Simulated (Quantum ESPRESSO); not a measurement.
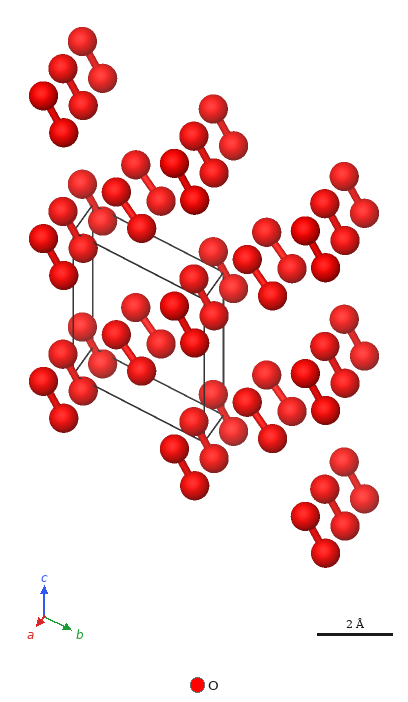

Figure 1. The input geometry (ball-and-stick view of the cell of the calculation, repeated 2 × 2 × 2, seen slightly off an axis). An atom can appear more than once, as a periodic image. Near neighbours in the periodic cell (some may lie outside the picture): O has 1 O at 1.19 Å.

**O: geometry relaxation**

- system: O (P1, 4 atoms in the cell)
- method: Kohn-Sham DFT of a periodic cell, PBE with D3(BJ), PseudoDojo 0.5 SR PBE standard, no spin polarisation (Quantum ESPRESSO 7.5)

The structure derives from an entry of the Crystallography Open Database. The run did not end well.

### What the program printed
```
Step          Energy          fmax
FIRE:    0    -1790.655203        1.946296
FIRE:    1    -1790.697743        1.182177
FIRE:    2    -1790.706605        1.024787
FIRE:    3    -1790.720076        0.813879
FIRE:    4    -1790.735064        0.899496
FIRE:    5    -1790.753667        0.999665
FIRE:    6    -1790.778435        0.913397
FIRE:    7    -1790.806538        0.719216
FIRE:    8    -1790.833721        0.780986
FIRE:    9    -1790.863920        0.841146
FIRE:   10    -1790.900675        0.704887
FIRE:   11    -1790.941276        0.700652
FIRE:   12    -1790.987374        0.818431
FIRE:   13    -1791.051946        0.940873
FIRE:   14    -1791.146899        1.180234
FIRE:   15    -1791.260796        0.985848
FIRE:   16    -1791.405351        0.687456
FIRE:   17    -1791.442334        0.631529
FIRE:   18    -1791.446918        0.531269
FIRE:   19    -1791.452979        0.472133
FIRE:   20    -1791.459306        0.498460
FIRE:   21    -1791.467395        0.430051
FIRE:   22    -1791.476061        0.268034
FIRE:   23    -1791.482097        0.280595
FIRE:   24    -1791.486160        0.314631
FIRE:   25    -1791.489409        0.122098
FIRE:   26    -1791.488381        0.288822
FIRE:   27    -1791.488712        0.242074
FIRE:   28    -1791.489154        0.160439
FIRE:   29    -1791.489429        0.081291
FIRE:   30    -1791.489422        0.125068
converged False
energy -1791.48942193 eV
forces (eV/A)
[[ 0.0281   -0.064353 -0.069394]
 [-0.026337  0.068081 -0.101554]
 [-0.027889 -0.0142    0.100693]
 [ 0.026126  0.010472  0.070255]]
stress (eV/A^3, Voigt)
[-3.517829e-02 -1.581710e-02 -4.888455e-02  9.135700e-04 -4.683000e-05
 -1.194000e-05]
Fermi level 3.6527 eV
```

### Trajectory as extended XYZ (Å, eV, eV/Å), 31 frames, from step=0 to step=30
```
4
Lattice="-2.9567 0.0000 0.0000 0.0000 2.1075 3.3449 0.0000 2.1075 -3.3449" Properties=species:S:1:pos:R:3:forces:R:3 step=0 energy=-1790.65520
O    -1.5926    2.1427    0.6349    0.4612  -0.3484   1.0456
O    -2.8425    2.0724   -2.8144   -0.4158   0.1385   1.8963
O    -1.3848    2.0187   -0.5328   -0.4332  -0.1143  -1.6514
O    -0.0935    2.1964    2.7123    0.3879   0.3243  -1.2906
4
Lattice="-2.9567 0.0000 0.0000 0.0000 2.1075 3.3449 0.0000 2.1075 -3.3449" Properties=species:S:1:pos:R:3:forces:R:3 step=1 energy=-1790.69774
O    -1.5880    2.1392    0.6453    0.7120  -0.5388  -0.7748
O    -2.8466    2.0738   -2.7954   -0.7188   0.3854  -0.2556
O    -1.3891    2.0175   -0.5494   -0.6820   0.0258   0.1947
O    -0.0897    2.1997    2.6994    0.6888   0.1277   0.8356
4
Lattice="-2.9567 0.0000 0.0000 0.0000 2.1075 3.3449 0.0000 2.1075 -3.3449" Properties=species:S:1:pos:R:3:forces:R:3 step=2 energy=-1790.70661
O    -1.5862    2.1379    0.6434    0.6725  -0.5223  -0.5703
O    -2.8484    2.0748   -2.7960   -0.6777   0.3702  -0.0489
O    -1.3908    2.0176   -0.5489   -0.6428  -0.0011  -0.0011
O    -0.0879    2.2000    2.7015    0.6481   0.1531   0.6203
4
Lattice="-2.9567 0.0000 0.0000 0.0000 2.1075 3.3449 0.0000 2.1075 -3.3449" Properties=species:S:1:pos:R:3:forces:R:3 step=3 energy=-1790.72008
O    -1.5827    2.1352    0.6400    0.6050  -0.4957  -0.2253
O    -2.8519    2.0767   -2.7968   -0.6073   0.3466   0.2996
O    -1.3942    2.0176   -0.5484   -0.5760  -0.0480  -0.3288
O    -0.0846    2.2007    2.7051    0.5783   0.1971   0.2545
4
Lattice="-2.9567 0.0000 0.0000 0.0000 2.1075 3.3449 0.0000 2.1075 -3.3449" Properties=species:S:1:pos:R:3:forces:R:3 step=4 energy=-1790.73506
O    -1.5777    2.1312    0.6363    0.5319  -0.4726   0.1215
O    -2.8570    2.0795   -2.7965   -0.5309   0.3297   0.6469
O    -1.3990    2.0175   -0.5491   -0.5039  -0.1016  -0.6497
O    -0.0798    2.2020    2.7092    0.5028   0.2444  -0.1187
4
Lattice="-2.9567 0.0000 0.0000 0.0000 2.1075 3.3449 0.0000 2.1075 -3.3449" Properties=species:S:1:pos:R:3:forces:R:3 step=5 energy=-1790.75367
O    -1.5714    2.1261    0.6334    0.4778  -0.4681   0.2984
O    -2.8633    2.0831   -2.7941   -0.4745   0.3373   0.8126
O    -1.4049    2.0171   -0.5518   -0.4509  -0.1457  -0.7926
O    -0.0738    2.2039    2.7124    0.4476   0.2765  -0.3184
4
Lattice="-2.9567 0.0000 0.0000 0.0000 2.1075 3.3449 0.0000 2.1075 -3.3449" Properties=species:S:1:pos:R:3:forces:R:3 step=6 energy=-1790.77843
O    -1.5641    2.1199    0.6318    0.4499  -0.4872   0.2187
O    -2.8706    2.0874   -2.7891   -0.4465   0.3776   0.7017
O    -1.4119    2.0162   -0.5569   -0.4244  -0.1738  -0.6712
O    -0.0668    2.2066    2.7143    0.4210   0.2834  -0.2492
4
Lattice="-2.9567 0.0000 0.0000 0.0000 2.1075 3.3449 0.0000 2.1075 -3.3449" Properties=species:S:1:pos:R:3:forces:R:3 step=7 energy=-1790.80654
O    -1.5559    2.1125    0.6311    0.4341  -0.5215  -0.0636
O    -2.8788    2.0928   -2.7821   -0.4326   0.4436   0.3651
O    -1.4196    2.0148   -0.5640   -0.4105  -0.1926  -0.3391
O    -0.0590    2.2101    2.7150    0.4091   0.2704   0.0375
4
Lattice="-2.9567 0.0000 0.0000 0.0000 2.1075 3.3449 0.0000 2.1075 -3.3449" Properties=species:S:1:pos:R:3:forces:R:3 step=8 energy=-1790.83372
O    -1.5467    2.1037    0.6303    0.4059  -0.5539  -0.3721
O    -2.8880    2.0995   -2.7742   -0.4072   0.5162  -0.0162
O    -1.4284    2.0127   -0.5719   -0.3851  -0.2170   0.0281
O    -0.0503    2.2143    2.7158    0.3864   0.2547   0.3602
4
Lattice="-2.9567 0.0000 0.0000 0.0000 2.1075 3.3449 0.0000 2.1075 -3.3449" Properties=species:S:1:pos:R:3:forces:R:3 step=9 energy=-1790.86392
O    -1.5355    2.0921    0.6275    0.3429  -0.5704  -0.5144
O    -2.8992    2.1087   -2.7665   -0.3465   0.5805  -0.2492
O    -1.4390    2.0095   -0.5795   -0.3266  -0.2645   0.2444
O    -0.0397    2.2198    2.7185    0.3302   0.2544   0.5192
4
Lattice="-2.9567 0.0000 0.0000 0.0000 2.1075 3.3449 0.0000 2.1075 -3.3449" Properties=species:S:1:pos:R:3:forces:R:3 step=10 energy=-1790.90068
O    -1.5223    2.0772    0.6217    0.2445  -0.5660  -0.3417
O    -2.9124    2.1214   -2.7604   -0.2488   0.6259  -0.1738
O    -1.4515    2.0048   -0.5855   -0.2340  -0.3430   0.1610
O    -0.0271    2.2268    2.7242    0.2383   0.2830   0.3545
4
Lattice="-2.9567 0.0000 0.0000 0.0000 2.1075 3.3449 0.0000 2.1075 -3.3449" Properties=species:S:1:pos:R:3:forces:R:3 step=11 energy=-1790.94128
O    -1.5074    2.0581    0.6133    0.1319  -0.5577   0.0903
O    -2.9274    2.1387   -2.7556   -0.1347   0.6675   0.1648
O    -1.4657    1.9974   -0.5903   -0.1269  -0.4516  -0.1673
O    -0.0129    2.2359    2.7326    0.1297   0.3418  -0.0879
4
Lattice="-2.9567 0.0000 0.0000 0.0000 2.1075 3.3449 0.0000 2.1075 -3.3449" Properties=species:S:1:pos:R:3:forces:R:3 step=12 energy=-1790.98737
O    -1.4913    2.0338    0.6059    0.0332  -0.5892   0.3140
O    -2.9435    2.1623   -2.7493   -0.0333   0.7602   0.3013
O    -1.4810    1.9859   -0.5967   -0.0302  -0.5858  -0.2772
O     0.0025    2.2482    2.7402    0.0303   0.4149  -0.3382
4
Lattice="-2.9567 0.0000 0.0000 0.0000 2.1075 3.3449 0.0000 2.1075 -3.3449" Properties=species:S:1:pos:R:3:forces:R:3 step=13 energy=-1791.05195
O    -1.4750    2.0035    0.6017   -0.0590  -0.6797   0.0241
O    -2.9600    2.1937   -2.7399    0.0613   0.9341  -0.0950
O    -1.4965    1.9682   -0.6059    0.0694  -0.7597   0.1300
O     0.0181    2.2648    2.7441   -0.0717   0.5053  -0.0592
4
Lattice="-2.9567 0.0000 0.0000 0.0000 2.1075 3.3449 0.0000 2.1075 -3.3449" Properties=species:S:1:pos:R:3:forces:R:3 step=14 energy=-1791.14690
O    -1.4594    1.9651    0.5979   -0.1544  -0.7371  -0.2346
O    -2.9756    2.2363   -2.7317    0.1581   1.0639  -0.4858
O    -1.5111    1.9414   -0.6135    0.1912  -0.9025   0.4925
O     0.0327    2.2874    2.7473   -0.1949   0.5757   0.2279
4
Lattice="-2.9567 0.0000 0.0000 0.0000 2.1075 3.3449 0.0000 2.1075 -3.3449" Properties=species:S:1:pos:R:3:forces:R:3 step=15 energy=-1791.26080
O    -1.4461    1.9167    0.5909   -0.2353  -0.6194   0.1567
O    -2.9889    2.2932   -2.7301    0.2406   0.9397  -0.1759
O    -1.5231    1.9025   -0.6144    0.2856  -0.8330   0.1353
O     0.0447    2.3178    2.7536   -0.2909   0.5127  -0.1161
4
Lattice="-2.9567 0.0000 0.0000 0.0000 2.1075 3.3449 0.0000 2.1075 -3.3449" Properties=species:S:1:pos:R:3:forces:R:3 step=16 energy=-1791.40535
O    -1.4368    1.8577    0.5867   -0.3069  -0.3326   0.4559
O    -2.9981    2.3664   -2.7316    0.3088   0.5213   0.2250
O    -1.5300    1.8490   -0.6129    0.3643  -0.5191  -0.2653
O     0.0515    2.3571    2.7578   -0.3662   0.3304  -0.4156
4
Lattice="-2.9567 0.0000 0.0000 0.0000 2.1075 3.3449 0.0000 2.1075 -3.3449" Properties=species:S:1:pos:R:3:forces:R:3 step=17 energy=-1791.44233
O    -1.4346    1.7912    0.5929   -0.4058   0.2461  -0.4159
O    -3.0002    2.4514   -2.7279    0.3993  -0.3761  -0.3130
O    -1.5286    1.7838   -0.6175    0.4513   0.1213   0.3315
O     0.0500    2.4038    2.7525   -0.4448   0.0088   0.3974
4
Lattice="-2.9567 0.0000 0.0000 0.0000 2.1075 3.3449 0.0000 2.1075 -3.3449" Properties=species:S:1:pos:R:3:forces:R:3 step=18 energy=-1791.44692
O    -1.4360    1.7920    0.5914   -0.3821   0.2390  -0.2230
O    -2.9988    2.4501   -2.7290    0.3764  -0.3500  -0.1346
O    -1.5271    1.7842   -0.6164    0.4269   0.1120   0.1486
O     0.0485    2.4038    2.7539   -0.4212  -0.0010   0.2091
4
Lattice="-2.9567 0.0000 0.0000 0.0000 2.1075 3.3449 0.0000 2.1075 -3.3449" Properties=species:S:1:pos:R:3:forces:R:3 step=19 energy=-1791.45298
O    -1.4388    1.7937    0.5893   -0.3415   0.2244   0.0722
O    -2.9961    2.4475   -2.7305    0.3371  -0.3024   0.1334
O    -1.5240    1.7851   -0.6147    0.3849   0.0940  -0.1275
O     0.0454    2.4039    2.7559   -0.3805  -0.0160  -0.0781
4
Lattice="-2.9567 0.0000 0.0000 0.0000 2.1075 3.3449 0.0000 2.1075 -3.3449" Properties=species:S:1:pos:R:3:forces:R:3 step=20 energy=-1791.45931
O    -1.4428    1.7963    0.5876   -0.2957   0.2014   0.2957
O    -2.9922    2.4439   -2.7313    0.2929  -0.2425   0.3223
O    -1.5195    1.7862   -0.6138    0.3367   0.0697  -0.3248
O     0.0410    2.4038    2.7575   -0.3339  -0.0286  -0.2931
4
Lattice="-2.9567 0.0000 0.0000 0.0000 2.1075 3.3449 0.0000 2.1075 -3.3449" Properties=species:S:1:pos:R:3:forces:R:3 step=21 energy=-1791.46739
O    -1.4477    1.7994    0.5875   -0.2533   0.1700   0.3032
O    -2.9873    2.4396   -2.7305    0.2519  -0.1799   0.2955
O    -1.5140    1.7876   -0.6145    0.2910   0.0434  -0.3030
O     0.0356    2.4036    2.7575   -0.2896  -0.0335  -0.2956
4
Lattice="-2.9567 0.0000 0.0000 0.0000 2.1075 3.3449 0.0000 2.1075 -3.3449" Properties=species:S:1:pos:R:3:forces:R:3 step=22 energy=-1791.47606
O    -1.4533    1.8031    0.5888   -0.2121   0.1305   0.0993
O    -2.9817    2.4348   -2.7284    0.2118  -0.1188   0.0647
O    -1.5076    1.7890   -0.6166    0.2453   0.0195  -0.0714
O     0.0292    2.4033    2.7561   -0.2451  -0.0312  -0.0926
4
Lattice="-2.9567 0.0000 0.0000 0.0000 2.1075 3.3449 0.0000 2.1075 -3.3449" Properties=species:S:1:pos:R:3:forces:R:3 step=23 energy=-1791.48210
O    -1.4597    1.8072    0.5907   -0.1630   0.0837  -0.1567
O    -2.9754    2.4297   -2.7260    0.1637  -0.0586  -0.2072
O    -1.5003    1.7904   -0.6189    0.1903   0.0003   0.2062
O     0.0220    2.4028    2.7542   -0.1910  -0.0254   0.1577
4
Lattice="-2.9567 0.0000 0.0000 0.0000 2.1075 3.3449 0.0000 2.1075 -3.3449" Properties=species:S:1:pos:R:3:forces:R:3 step=24 energy=-1791.48616
O    -1.4665    1.8115    0.5913   -0.1037   0.0356  -0.2276
O    -2.9686    2.4248   -2.7253    0.1051  -0.0010  -0.2839
O    -1.4926    1.7916   -0.6196    0.1237  -0.0145   0.2889
O     0.0143    2.4022    2.7536   -0.1251  -0.0201   0.2226
4
Lattice="-2.9567 0.0000 0.0000 0.0000 2.1075 3.3449 0.0000 2.1075 -3.3449" Properties=species:S:1:pos:R:3:forces:R:3 step=25 energy=-1791.48941
O    -1.4741    1.8160    0.5903   -0.0361  -0.0131  -0.0471
O    -2.9611    2.4200   -2.7267    0.0382   0.0536  -0.1022
O    -1.4840    1.7928   -0.6182    0.0471  -0.0268   0.1094
O     0.0057    2.4015    2.7546   -0.0492  -0.0137   0.0400
4
Lattice="-2.9567 0.0000 0.0000 0.0000 2.1075 3.3449 0.0000 2.1075 -3.3449" Properties=species:S:1:pos:R:3:forces:R:3 step=26 energy=-1791.48838
O    -1.4820    1.8202    0.5885    0.0301  -0.0621   0.2805
O    -2.9531    2.4159   -2.7295   -0.0280   0.0892   0.2363
O    -1.4747    1.7935   -0.6152   -0.0300  -0.0290  -0.2388
O    -0.0035    2.4006    2.7562    0.0278   0.0019  -0.2779
4
Lattice="-2.9567 0.0000 0.0000 0.0000 2.1075 3.3449 0.0000 2.1075 -3.3449" Properties=species:S:1:pos:R:3:forces:R:3 step=27 energy=-1791.48871
O    -1.4820    1.8201    0.5889    0.0301  -0.0627   0.2319
O    -2.9532    2.4160   -2.7292   -0.0279   0.0870   0.1889
O    -1.4748    1.7935   -0.6155   -0.0299  -0.0273  -0.1912
O    -0.0035    2.4006    2.7559    0.0277   0.0029  -0.2296
4
Lattice="-2.9567 0.0000 0.0000 0.0000 2.1075 3.3449 0.0000 2.1075 -3.3449" Properties=species:S:1:pos:R:3:forces:R:3 step=28 energy=-1791.48915
O    -1.4819    1.8199    0.5895    0.0298  -0.0637   0.1442
O    -2.9533    2.4163   -2.7287   -0.0277   0.0827   0.1036
O    -1.4748    1.7934   -0.6160   -0.0296  -0.0239  -0.1056
O    -0.0034    2.4006    2.7552    0.0276   0.0049  -0.1423
4
Lattice="-2.9567 0.0000 0.0000 0.0000 2.1075 3.3449 0.0000 2.1075 -3.3449" Properties=species:S:1:pos:R:3:forces:R:3 step=29 energy=-1791.48943
O    -1.4818    1.8197    0.5904    0.0292  -0.0645   0.0347
O    -2.9534    2.4166   -2.7280   -0.0273   0.0765  -0.0023
O    -1.4750    1.7933   -0.6167   -0.0291  -0.0195   0.0009
O    -0.0033    2.4006    2.7544    0.0271   0.0075  -0.0333
4
Lattice="-2.9567 0.0000 0.0000 0.0000 2.1075 3.3449 0.0000 2.1075 -3.3449" Properties=species:S:1:pos:R:3:forces:R:3 step=30 energy=-1791.48942
O    -1.4816    1.8193    0.5912    0.0281  -0.0644  -0.0694
O    -2.9535    2.4171   -2.7274   -0.0263   0.0681  -0.1016
O    -1.4751    1.7932   -0.6173   -0.0279  -0.0142   0.1007
O    -0.0031    2.4006    2.7536    0.0261   0.0105   0.0703
```

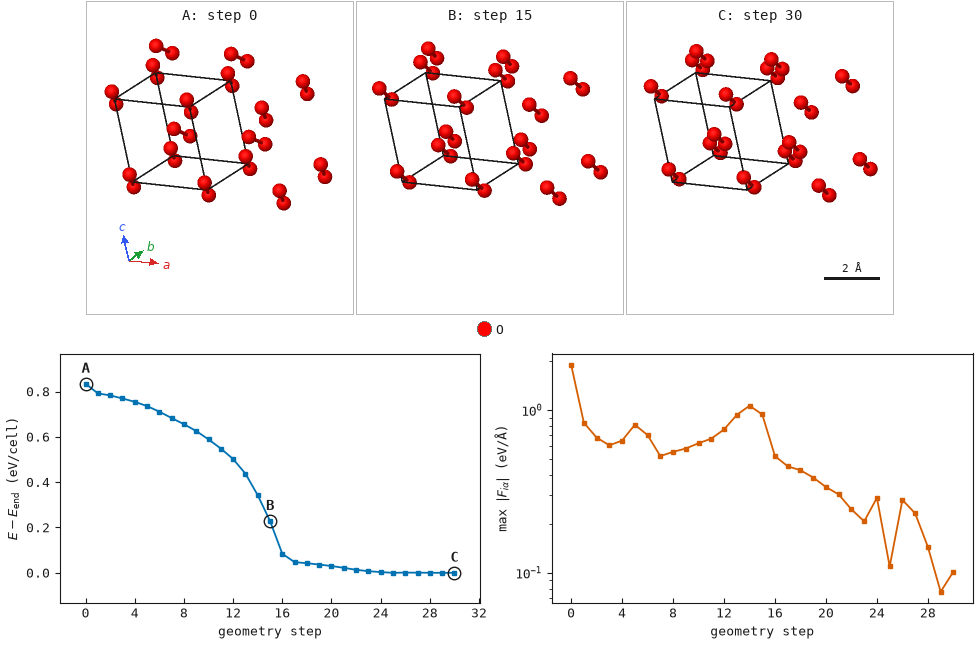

Figure 2. Frames of the relaxation (ball-and-stick view of the cell of the calculation, repeated 2 × 1 × 2, with bonded neighbours outside it, seen slightly off an axis) above the curves, on which the letters mark them (steps are counted from 0).

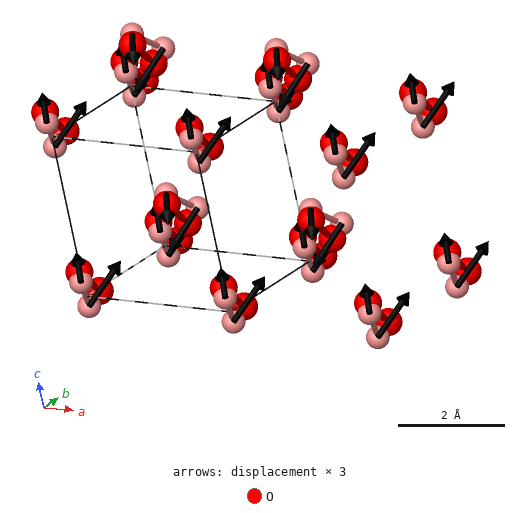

Figure 3. Start (faint) and end (solid) with the displacements as black arrows, magnified 3 times (ball-and-stick view of the cell of the calculation, repeated 2 × 1 × 2, with bonded neighbours outside it, seen slightly off an axis). The relaxation stopped without meeting its thresholds, so the last structure isn't shown to be converged. Over 30 geometry steps the energy falls by 0.834 eV per cell of the calculation. Largest force component: 1.9 eV/Å at the start, 0.1 eV/Å at the end. The largest move is that of O2, 0.37 Å. The cell stays as it was. Among the contacts that change: O1–O3 1.193 → 1.209 Å. The space group (tolerance 0.01 Å) goes from P1 (No. 1) to P2_1 (No. 4). (Atoms are counted from 1 in the order of the input.)

This output came from the following input.

### Input file
```python
import numpy as np
from ase.calculators.espresso import Espresso, EspressoProfile
from ase.io import read

atoms = read('POSCAR')

input_data = {
    'control': {'calculation': 'scf', 'prefix': 'pwscf', 'outdir': './tmp', 'tprnfor': True, 'tstress': True, 'disk_io': 'low'},
    'system': {'ecutwfc': 84.0, 'nbnd': 19, 'occupations': 'smearing', 'smearing': 'mv', 'degauss': 0.00999582, 'vdw_corr': 'grimme-d3', 'dftd3_version': 4},
    'electrons': {'conv_thr': 8e-10, 'electron_maxstep': 120, 'mixing_beta': 0.5},
}
pseudopotentials = {'O': 'O.upf'}
profile = EspressoProfile(command='pw.x', pseudo_dir='pseudo')
dft = Espresso(profile=profile, input_data=input_data, pseudopotentials=pseudopotentials, kpts=(4, 4, 4), koffset=(0, 0, 0))
atoms.calc = dft

from ase.optimize import FIRE
done = FIRE(atoms, trajectory='opt.traj').run(fmax=0.02, steps=30)
print('converged', done)
print(f'energy {atoms.get_potential_energy():.8f} eV')
print('forces (eV/A)')
print(np.round(atoms.get_forces(), 6))
print('stress (eV/A^3, Voigt)')
print(np.round(atoms.get_stress(), 8))
print(f'Fermi level {dft.get_fermi_level():.4f} eV')
```

### File POSCAR
```
O
1.0
   -2.9567000000      0.0000000000      0.0000000000
    0.0000000000      2.1075500000      3.3448500000
    0.0000000000      2.1075500000     -3.3448500000
O
4
Direct
    0.5386358400      0.6032374700      0.4134346000
    0.9613641600      0.0709625300      0.9123654000
    0.4683608900      0.3992642000      0.5585645800
    0.0316391100      0.9265358000      0.1156354200
```

Run as:
```bash
OMP_NUM_THREADS=1 python run.py
```

### What the run reported

| quantity | value |
| --- | --- |
| outcome | not converged |
| space group (tolerance 0.01 Å) | P1 (1) → P2₁ (4) |
| electrons treated | 24 |
| free energy | −1791.4896 eV |
| Fermi energy | 3.653 eV |
| gap on the k-point mesh | 1.07 eV |
| pressure | 5.33 GPa |
| final volume | 41.69 Å³ |
| largest force (length of the vector) at the end | 0.125 eV/Å |
| final cell | a = 2.957 Å, b = 3.953 Å, c = 3.953 Å, α = 115.57°, β = 90.00°, γ = 90.00° |
| hardware | 1 thread of AMD EPYC (Zen 5), 16 GiB of memory available, shared host |
| wall time | 8.7 min |
| peak memory | 0.1 GiB |

### What went wrong

The run did not converge. Its last values aren't those of a finished run. Points of doubt noted for this run: coarse mesh.
